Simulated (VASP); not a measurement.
## Run report: BaSnF4, geometry relaxation (part 5 of 6)

BaSnF4 (P4/nmm, 12 atoms in the cell); Kohn-Sham DFT of a periodic cell, PBEsol, VASP PAW PBE potentials, recommended, no spin polarisation (VASP 6.6.1); cutoff 600 eV, 6×6×4 k-mesh, Gaussian smearing of 0.03 eV. The structure derives from a Materials Project entry.

Geometry of the input (Å; fractional positions):
```
4.3336  0.0000  0.0000
0.0000  4.3336  0.0000
0.0000  0.0000  11.1543
Ba 0.0000  0.5000  0.6349
Ba 0.5000  0.0000  0.3651
Sn 0.0000  0.5000  0.1261
Sn 0.5000  0.0000  0.8739
F  0.0000  0.0000  0.8143
F  0.5000  0.5000  0.8143
F  0.5000  0.5000  0.1857
F  0.0000  0.0000  0.1857
F  0.0000  0.0000  0.5000
F  0.5000  0.5000  0.5000
F  0.0000  0.5000  0.3128
F  0.5000  0.0000  0.6872
```

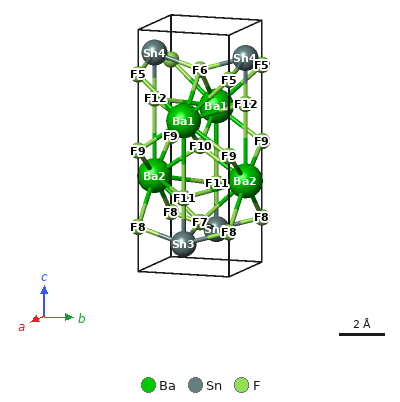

**Figure 1.** The geometry at step 8 of the log (ball-and-stick view of the cell of the calculation, seen slightly off an axis; atoms are numbered from 1 in the order of the input).

## Parts of OUTCAR, continued
```
 k-point     4 :       0.5000    0.0000    0.0000
  band No.  band energies     occupation
      1     -23.3456      2.00000
      2     -23.3456      2.00000
      3     -20.7669      2.00000
      4     -20.7669      2.00000
      5     -20.5534      2.00000
      6     -20.5534      2.00000
      7     -20.0702      2.00000
      8     -20.0702      2.00000
      9     -19.3193      2.00000
     10     -19.3193      2.00000
     11     -18.1409      2.00000
     12     -18.1409      2.00000
     13     -18.0570      2.00000
     14     -18.0570      2.00000
     15     -18.0206      2.00000
     16     -18.0206      2.00000
     17     -17.9672      2.00000
     18     -17.9672      2.00000
     19     -17.6367      2.00000
     20     -17.6367      2.00000
     21      -8.5739      2.00000
     22      -8.5739      2.00000
     23      -8.5193      2.00000
     24      -8.5193      2.00000
     25      -8.4718      2.00000
     26      -8.4718      2.00000
     27      -5.1056      2.00000
     28      -5.1056      2.00000
     29      -3.6188      2.00000
     30      -3.6188      2.00000
     31      -2.5902      2.00000
     32      -2.5902      2.00000
     33      -2.2779      2.00000
     34      -2.2779      2.00000
     35      -2.0514      2.00000
     36      -2.0514      2.00000
     37      -1.9566      2.00000
     38      -1.9566      2.00000
     39      -1.4512      2.00000
     40      -1.4512      2.00000
     41      -1.2259      2.00000
     42      -1.2259      2.00000
     43      -1.0825      2.00000
     44      -1.0825      2.00000
     45      -0.7466      2.00000
     46      -0.7466      2.00000
     47      -0.6122      2.00000
     48      -0.6122      2.00000
     49      -0.4999      2.00000
     50      -0.4999      2.00000
     51       1.0677      2.00000
     52       1.0677      2.00000
     53       6.0038      0.00000
     54       6.0038      0.00000
     55       8.2953      0.00000
     56       8.2953      0.00000
     57       8.5047      0.00000
     58       8.5047      0.00000
     59       8.9535      0.00000
     60       8.9535      0.00000
     61       9.0982      0.00000
     62       9.0982      0.00000

 k-point     5 :       0.1667    0.1667    0.0000
  band No.  band energies     occupation
      1     -23.4632      2.00000
      2     -23.3104      2.00000
      3     -20.7643      2.00000
      4     -20.7563      2.00000
      5     -20.6504      2.00000
      6     -20.6427      2.00000
      7     -20.0450      2.00000
      8     -20.0418      2.00000
      9     -19.2883      2.00000
     10     -19.2702      2.00000
     11     -18.1409      2.00000
     12     -18.1342      2.00000
     13     -18.0801      2.00000
     14     -18.0659      2.00000
     15     -18.0458      2.00000
     16     -18.0412      2.00000
     17     -17.8080      2.00000
     18     -17.8049      2.00000
     19     -17.6456      2.00000
     20     -17.6441      2.00000
     21      -8.6978      2.00000
     22      -8.6041      2.00000
     23      -8.5021      2.00000
     24      -8.4954      2.00000
     25      -8.4667      2.00000
     26      -8.3090      2.00000
     27      -4.9333      2.00000
     28      -4.8168      2.00000
     29      -3.4204      2.00000
     30      -3.3534      2.00000
     31      -3.0885      2.00000
     32      -2.4771      2.00000
     33      -2.3611      2.00000
     34      -2.2944      2.00000
     35      -2.0428      2.00000
     36      -1.9835      2.00000
     37      -1.8655      2.00000
     38      -1.8346      2.00000
     39      -1.6978      2.00000
     40      -1.6500      2.00000
     41      -1.4473      2.00000
     42      -1.1231      2.00000
     43      -1.0912      2.00000
     44      -1.0370      2.00000
     45      -1.0271      2.00000
     46      -0.7978      2.00000
     47      -0.7106      2.00000
     48      -0.6966      2.00000
     49      -0.5118      2.00000
     50      -0.3368      2.00000
     51       0.5318      2.00000
     52       1.4087      2.00000
     53       6.0802      0.00000
     54       6.5261      0.00000
     55       6.8077      0.00000
     56       8.1361      0.00000
     57       8.1695      0.00000
     58       8.6126      0.00000
     59       8.7427      0.00000
     60       9.0357      0.00000
     61       9.1454      0.00000
     62       9.2196      0.00000

 [... the levels of 18 k-points are left out ...]

 k-point    24 :       0.5000    0.0000    0.5000
  band No.  band energies     occupation
      1     -23.3456      2.00000
      2     -23.3456      2.00000
      3     -20.7669      2.00000
      4     -20.7669      2.00000
      5     -20.5534      2.00000
      6     -20.5534      2.00000
      7     -20.0702      2.00000
      8     -20.0702      2.00000
      9     -19.3193      2.00000
     10     -19.3193      2.00000
     11     -18.1409      2.00000
     12     -18.1409      2.00000
     13     -18.0570      2.00000
     14     -18.0570      2.00000
     15     -18.0206      2.00000
     16     -18.0206      2.00000
     17     -17.9672      2.00000
     18     -17.9672      2.00000
     19     -17.6367      2.00000
     20     -17.6367      2.00000
     21      -8.5738      2.00000
     22      -8.5738      2.00000
     23      -8.5193      2.00000
     24      -8.5193      2.00000
     25      -8.4718      2.00000
     26      -8.4718      2.00000
     27      -5.1073      2.00000
     28      -5.1073      2.00000
     29      -3.6193      2.00000
     30      -3.6193      2.00000
     31      -2.5514      2.00000
     32      -2.5514      2.00000
     33      -2.2622      2.00000
     34      -2.2622      2.00000
     35      -2.1290      2.00000
     36      -2.1290      2.00000
     37      -1.9526      2.00000
     38      -1.9526      2.00000
     39      -1.4309      2.00000
     40      -1.4309      2.00000
     41      -1.2322      2.00000
     42      -1.2322      2.00000
     43      -1.0740      2.00000
     44      -1.0740      2.00000
     45      -0.7504      2.00000
     46      -0.7504      2.00000
     47      -0.6095      2.00000
     48      -0.6095      2.00000
     49      -0.5004      2.00000
     50      -0.5004      2.00000
     51       1.0719      2.00000
     52       1.0719      2.00000
     53       5.9374      0.00000
     54       5.9374      0.00000
     55       8.2953      0.00000
     56       8.2953      0.00000
     57       8.6489      0.00000
     58       8.6489      0.00000
     59       8.9104      0.00000
     60       8.9104      0.00000
     61       9.3629      0.00000
     62       9.3629      0.00000

 [... further k-points ...]

------------------------ aborting loop because EDIFF is reached ----------------------------------------

  FORCE on cell =-STRESS in cart. coord.  units (eV):
  Direction    XX          YY          ZZ          XY          YZ          ZX
  --------------------------------------------------------------------------------------
  -------------------------------------------------------------------------------------
  Total       -0.0469855     -0.0469855      0.0726840      0.0000000      0.0000000     -0.0000000
  in kB       -0.3687017     -0.3687017      0.5703614      0.0000000      0.0000000     -0.0000000
  external PRESSURE =      -0.0556806 kB  Pullay stress =       0.0000000 kB

 VOLUME and BASIS-vectors are now :
 -----------------------------------------------------------------------------
  energy-cutoff  :      600.00
  volume of cell :      204.17
      direct lattice vectors                 reciprocal lattice vectors
     4.342513483  0.000000000  0.000000000     0.230281381  0.000000000  0.000000000
     0.000000000  4.342513483  0.000000000     0.000000000  0.230281381  0.000000000
    -0.000000000  0.000000000 10.827212239    -0.000000000  0.000000000  0.092359878

 POSITION                                       TOTAL-FORCE (eV/Angst)
 -----------------------------------------------------------------------------------
     -0.00000      2.17126      6.88312        -0.000000     -0.000000      0.000535
      2.17126      0.00000      3.94409         0.000000     -0.000000     -0.000535
     -0.00000      2.17126      1.30548        -0.000000      0.000000      0.006071
      2.17126      0.00000      9.52173         0.000000     -0.000000     -0.006071
     -0.00000      4.34251      8.86996        -0.000000     -0.000000      0.005530
      2.17126      2.17126      8.86996        -0.000000     -0.000000      0.005530
      2.17126      2.17126      1.95725         0.000000      0.000000     -0.005530
     -0.00000      0.00000      1.95725         0.000000      0.000000     -0.005530
     -0.00000      0.00000      5.41361        -0.000000     -0.000000      0.000000
      2.17126      2.17126      5.41361        -0.000000      0.000000      0.000000
     -0.00000      2.17126      3.39249         0.000000     -0.000000     -0.008158
      2.17126      0.00000      7.43472        -0.000000     -0.000000      0.008158
 -----------------------------------------------------------------------------------
    total drift:                                0.000000      0.000000      0.000000

  FREE ENERGIE OF THE ION-ELECTRON SYSTEM (eV)
  ---------------------------------------------------
  free  energy   TOTEN  =       -65.4280922281 eV

  energy  without entropy=      -65.4280922281  energy(sigma->0) =      -65.42809223

 reached required accuracy - stopping structural energy minimisation
```

## CONTCAR
```
BaSnF4
   1.00000000000000
     4.3425134829214489    0.0000000000000000    0.0000000000000000
     0.0000000000000000    4.3425134829214489    0.0000000000000000
    -0.0000000000000000    0.0000000000000000   10.8272122390452594
  Ba              Sn              F
     2     2     8
Direct
     0.0000000000000000    0.5000000000000000    0.6357243792412685
     0.5000000000000000    0.0000000000000000    0.3642756207587314
     0.0000000000000000    0.5000000000000000    0.1205740840106264
     0.5000000000000000    0.0000000000000000    0.8794259159893735
     0.0000000000000000    1.0000000000000000    0.8192288709897021
     0.5000000000000000    0.5000000000000000    0.8192288709897021
     0.5000000000000000    0.5000000000000000    0.1807711290102980
     0.0000000000000000    0.0000000000000000    0.1807711290102980
     0.0000000000000000    0.0000000000000000    0.5000000000000000
     0.5000000000000000    0.5000000000000000    0.5000000000000000
     0.0000000000000000    0.5000000000000000    0.3133301946084904
     0.5000000000000000    0.0000000000000000    0.6866698053915097

  0.00000000E+00  0.00000000E+00  0.00000000E+00
  0.00000000E+00  0.00000000E+00  0.00000000E+00
  0.00000000E+00  0.00000000E+00  0.00000000E+00
  0.00000000E+00  0.00000000E+00  0.00000000E+00
  0.00000000E+00  0.00000000E+00  0.00000000E+00
  0.00000000E+00  0.00000000E+00  0.00000000E+00
  0.00000000E+00  0.00000000E+00  0.00000000E+00
  0.00000000E+00  0.00000000E+00  0.00000000E+00
  0.00000000E+00  0.00000000E+00  0.00000000E+00
  0.00000000E+00  0.00000000E+00  0.00000000E+00
  0.00000000E+00  0.00000000E+00  0.00000000E+00
  0.00000000E+00  0.00000000E+00  0.00000000E+00
```

## Trajectory as extended XYZ (Å, eV, eV/Å), 18 of the 27 frames kept, from step=0 to step=26
```
12
Lattice="4.3336 0.0000 0.0000 0.0000 4.3336 0.0000 0.0000 0.0000 11.1543" Properties=species:S:1:pos:R:3:forces:R:3 step=0 energy=-65.41545
Ba    0.0000    2.1668    7.0821    0.0000   0.0000  -0.0985
Ba    2.1668    0.0000    4.0721    0.0000   0.0000   0.0985
Sn    0.0000    2.1668    1.4063    0.0000   0.0000  -0.0139
Sn    2.1668    0.0000    9.7480    0.0000   0.0000   0.0139
F     0.0000    0.0000    9.0833    0.0000   0.0000   0.0375
F     2.1668    2.1668    9.0833    0.0000   0.0000   0.0375
F     2.1668    2.1668    2.0710    0.0000   0.0000  -0.0375
F     0.0000    0.0000    2.0710    0.0000   0.0000  -0.0375
F     0.0000    0.0000    5.5771    0.0000   0.0000   0.0000
F     2.1668    2.1668    5.5771    0.0000   0.0000   0.0000
F     0.0000    2.1668    3.4894    0.0000   0.0000   0.0896
F     2.1668    0.0000    7.6649    0.0000   0.0000  -0.0896
12
Lattice="4.3195 0.0000 0.0000 0.0000 4.3195 0.0000 0.0000 0.0000 11.1126" Properties=species:S:1:pos:R:3:forces:R:3 step=2 energy=-65.41987
Ba    0.0000    2.1598    7.0493    0.0000   0.0000  -0.0023
Ba    2.1598    0.0000    4.0633    0.0000   0.0000   0.0023
Sn    0.0000    2.1598    1.4001    0.0000   0.0000  -0.1423
Sn    2.1598    0.0000    9.7125    0.0000   0.0000   0.1423
F     0.0000    0.0000    9.0518    0.0000   0.0000   0.0037
F     2.1598    2.1598    9.0518    0.0000   0.0000   0.0037
F     2.1598    2.1598    2.0608    0.0000   0.0000  -0.0037
F     0.0000    0.0000    2.0608    0.0000   0.0000  -0.0037
F     0.0000    0.0000    5.5563    0.0000   0.0000   0.0000
F     2.1598    2.1598    5.5563    0.0000   0.0000   0.0000
F     0.0000    2.1598    3.4822    0.0000   0.0000   0.1316
F     2.1598    0.0000    7.6305    0.0000   0.0000  -0.1316
12
Lattice="4.3174 0.0000 0.0000 0.0000 4.3174 0.0000 0.0000 0.0000 11.0956" Properties=species:S:1:pos:R:3:forces:R:3 step=3 energy=-65.42180
Ba    4.3174    2.1587    7.0352    0.0000   0.0000   0.0122
Ba    2.1587    4.3174    4.0605    0.0000   0.0000  -0.0122
Sn    4.3174    2.1587    1.3904    0.0000   0.0000   0.0296
Sn    2.1587    4.3174    9.7053    0.0000   0.0000  -0.0296
F     0.0000    0.0000    9.0394    0.0000   0.0000   0.0276
F     2.1587    2.1587    9.0394    0.0000   0.0000   0.0276
F     2.1587    2.1587    2.0562    0.0000   0.0000  -0.0276
F     0.0000    0.0000    2.0562    0.0000   0.0000  -0.0276
F     0.0000    0.0000    5.5478    0.0000   0.0000   0.0000
F     2.1587    2.1587    5.5478    0.0000   0.0000   0.0000
F     0.0000    2.1587    3.4864    0.0000   0.0000  -0.0152
F     2.1587    4.3174    7.6092    0.0000   0.0000   0.0152
12
Lattice="4.3216 0.0000 0.0000 0.0000 4.3216 0.0000 0.0000 0.0000 11.0811" Properties=species:S:1:pos:R:3:forces:R:3 step=5 energy=-65.42274
Ba    0.0000    2.1608    7.0262    0.0000   0.0000   0.0102
Ba    2.1608    0.0000    4.0548    0.0000   0.0000  -0.0102
Sn    0.0000    2.1608    1.3886    0.0000   0.0000   0.0148
Sn    2.1608    4.3216    9.6924    0.0000   0.0000  -0.0148
F     4.3216    0.0000    9.0289    0.0000   0.0000   0.0235
F     2.1608    2.1608    9.0289    0.0000   0.0000   0.0235
F     2.1608    2.1608    2.0522    0.0000   0.0000  -0.0235
F     0.0000    0.0000    2.0522    0.0000   0.0000  -0.0235
F     0.0000    0.0000    5.5405    0.0000   0.0000   0.0000
F     2.1608    2.1608    5.5405    0.0000   0.0000   0.0000
F     4.3216    2.1608    3.4825    0.0000   0.0000  -0.0037
F     2.1608    0.0000    7.5986    0.0000   0.0000   0.0037
12
Lattice="4.3334 0.0000 0.0000 0.0000 4.3334 0.0000 0.0000 0.0000 11.0327" Properties=species:S:1:pos:R:3:forces:R:3 step=6 energy=-65.42451
Ba    0.0000    2.1667    6.9955    0.0000   0.0000   0.0075
Ba    2.1667    0.0000    4.0372    0.0000   0.0000  -0.0075
Sn    0.0000    2.1667    1.3808    0.0000   0.0000   0.0174
Sn    2.1667    0.0000    9.6519    0.0000   0.0000  -0.0174
F     0.0000    0.0000    8.9939    0.0000   0.0000   0.0195
F     2.1667    2.1667    8.9939    0.0000   0.0000   0.0195
F     2.1667    2.1667    2.0388    0.0000   0.0000  -0.0195
F     0.0000    0.0000    2.0388    0.0000   0.0000  -0.0195
F     0.0000    0.0000    5.5164    0.0000   0.0000   0.0000
F     2.1667    2.1667    5.5164    0.0000   0.0000   0.0000
F     0.0000    2.1667    3.4718    0.0000   0.0000  -0.0093
F     2.1667    0.0000    7.5609    0.0000   0.0000   0.0093
12
Lattice="4.3423 0.0000 0.0000 0.0000 4.3423 0.0000 0.0000 0.0000 10.9967" Properties=species:S:1:pos:R:3:forces:R:3 step=8 energy=-65.42488
Ba    0.0000    2.1712    6.9727    0.0000   0.0000   0.0059
Ba    2.1712    0.0000    4.0240    0.0000   0.0000  -0.0059
Sn    4.3423    2.1712    1.3750    0.0000   0.0000   0.0147
Sn    2.1712    0.0000    9.6217    0.0000   0.0000  -0.0147
F     0.0000    0.0000    8.9677    0.0000   0.0000   0.0156
F     2.1712    2.1712    8.9677    0.0000   0.0000   0.0156
F     2.1712    2.1712    2.0290    0.0000   0.0000  -0.0156
F     4.3423    0.0000    2.0290    0.0000   0.0000  -0.0156
F     0.0000    0.0000    5.4983    0.0000   0.0000   0.0000
F     2.1712    2.1712    5.4983    0.0000   0.0000   0.0000
F     0.0000    2.1712    3.4637    0.0000   0.0000  -0.0105
F     2.1712    0.0000    7.5329    0.0000   0.0000   0.0105
12
Lattice="4.3424 0.0000 0.0000 0.0000 4.3424 0.0000 0.0000 0.0000 10.9706" Properties=species:S:1:pos:R:3:forces:R:3 step=9 energy=-65.42543
Ba    0.0000    2.1712    6.9563    0.0000   0.0000   0.0169
Ba    2.1712    0.0000    4.0143    0.0000   0.0000  -0.0169
Sn    0.0000    2.1712    1.3716    0.0000   0.0000  -0.0465
Sn    2.1712    4.3424    9.5989    0.0000   0.0000   0.0465
F     4.3424    0.0000    8.9484    0.0000   0.0000   0.0044
F     2.1712    2.1712    8.9484    0.0000   0.0000   0.0044
F     2.1712    2.1712    2.0222    0.0000   0.0000  -0.0044
F     0.0000    0.0000    2.0222    0.0000   0.0000  -0.0044
F     0.0000    0.0000    5.4853    0.0000   0.0000   0.0000
F     2.1712    2.1712    5.4853    0.0000   0.0000   0.0000
F     4.3424    2.1712    3.4566    0.0000   0.0000   0.0218
F     2.1712    0.0000    7.5140    0.0000   0.0000  -0.0218
12
Lattice="4.3415 0.0000 0.0000 0.0000 4.3415 0.0000 0.0000 0.0000 10.9530" Properties=species:S:1:pos:R:3:forces:R:3 step=11 energy=-65.42578
Ba    0.0000    2.1707    6.9461    0.0000   0.0000   0.0132
Ba    2.1707    0.0000    4.0070    0.0000   0.0000  -0.0132
Sn    0.0000    2.1707    1.3671    0.0000   0.0000  -0.0408
Sn    2.1707    4.3415    9.5860    0.0000   0.0000   0.0408
F     4.3415    0.0000    8.9355    0.0000   0.0000   0.0052
F     2.1707    2.1707    8.9355    0.0000   0.0000   0.0052
F     2.1707    2.1707    2.0175    0.0000   0.0000  -0.0052
F     0.0000    0.0000    2.0175    0.0000   0.0000  -0.0052
F     0.0000    0.0000    5.4765    0.0000   0.0000   0.0000
F     2.1707    2.1707    5.4765    0.0000   0.0000   0.0000
F     4.3415    2.1707    3.4530    0.0000   0.0000   0.0073
F     2.1707    0.0000    7.5001    0.0000   0.0000  -0.0073
12
Lattice="4.3401 0.0000 0.0000 0.0000 4.3401 0.0000 0.0000 0.0000 10.9381" Properties=species:S:1:pos:R:3:forces:R:3 step=12 energy=-65.42596
Ba    0.0000    2.1701    6.9378    0.0000   0.0000   0.0049
Ba    2.1701    0.0000    4.0004    0.0000   0.0000  -0.0049
Sn    0.0000    2.1701    1.3620    0.0000   0.0000  -0.0111
Sn    2.1701    0.0000    9.5762    0.0000   0.0000   0.0111
F     0.0000    0.0000    8.9246    0.0000   0.0000   0.0122
F     2.1701    2.1701    8.9246    0.0000   0.0000   0.0122
F     2.1701    2.1701    2.0135    0.0000   0.0000  -0.0122
F     0.0000    0.0000    2.0135    0.0000   0.0000  -0.0122
F     0.0000    0.0000    5.4691    0.0000   0.0000   0.0000
F     2.1701    2.1701    5.4691    0.0000   0.0000   0.0000
F     0.0000    2.1701    3.4505    0.0000   0.0000  -0.0262
F     2.1701    0.0000    7.4876    0.0000   0.0000   0.0262
12
Lattice="4.3422 0.0000 0.0000 0.0000 4.3422 0.0000 0.0000 0.0000 10.9241" Properties=species:S:1:pos:R:3:forces:R:3 step=14 energy=-65.42636
Ba    0.0000    2.1711    6.9309    0.0000   0.0000  -0.0037
Ba    2.1711    0.0000    3.9931    0.0000   0.0000   0.0037
Sn    0.0000    2.1711    1.3548    0.0000   0.0000   0.0148
Sn    2.1711    0.0000    9.5693    0.0000   0.0000  -0.0148
F     0.0000    0.0000    8.9167    0.0000   0.0000   0.0196
F     2.1711    2.1711    8.9167    0.0000   0.0000   0.0196
F     2.1711    2.1711    2.0073    0.0000   0.0000  -0.0196
F     0.0000    0.0000    2.0073    0.0000   0.0000  -0.0196
F     0.0000    0.0000    5.4620    0.0000   0.0000   0.0000
F     2.1711    2.1711    5.4620    0.0000   0.0000   0.0000
F     0.0000    2.1711    3.4434    0.0000   0.0000  -0.0343
F     2.1711    0.0000    7.4806    0.0000   0.0000   0.0343
```

The PBEsol cell relaxation behind this (12 atoms in its input) took 43 min of wall time on 4 MPI ranks of Intel Xeon Platinum 8259CL (Skylake/Cascade Lake). Command: `mpirun -np 4 vasp_std > vasp.out`. The host was shared with other jobs, which can slow a run.
